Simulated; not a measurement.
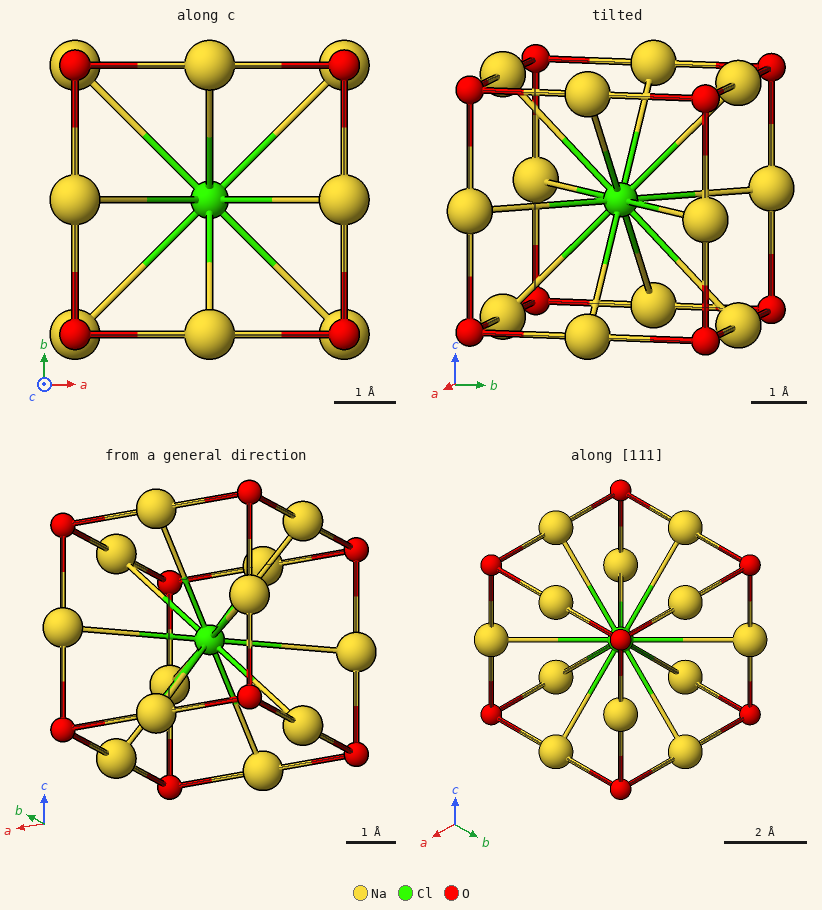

A ball-and-stick rendering, viewed along the c axis, slightly off an axis, from a general direction and along [111]. Thin lines show the conventional unit cell, with boundary atoms drawn in all their periodic places.

Contacts drawn as bonds: Cl–Na up to 3.48 Å, Na–O up to 2.82 Å (cut-off distances).

Q: Determine the stoichiometry.

A: Na$_{3}$ClO. The cell holds 3 Na, 1 Cl, 1 O, counting shared atoms by their share.

Q: Lattice type?

A: Primitive cubic.

Q: Name the space group.

A: Pm-3m (No. 221), with Na on 3d, Cl on 1b and O on 1a.

Q: Give the prototype.

A: Cubic antiperovskite.

Q: What is Cl bonded to?

A: Each Cl has twelve Na in a cuboctahedral arrangement at about 3.2 Å.

Starting structure: a structure as deposited in the Crystallography Open Database. Earlier steps of the study may have refined or changed the cell and positions. It went into a calculation with the program.

Run time: the PBEsol phonon run behind this took 65 s of wall time on 2 threads of AMD EPYC 7R13 (Zen 3). Command: `dft run input.yaml --threads 2 --pin off --max-ram 29491MiB --backend cpu --events-out ev --progress --plain --runs-dir out`. The host was shared, and the program was a development build.
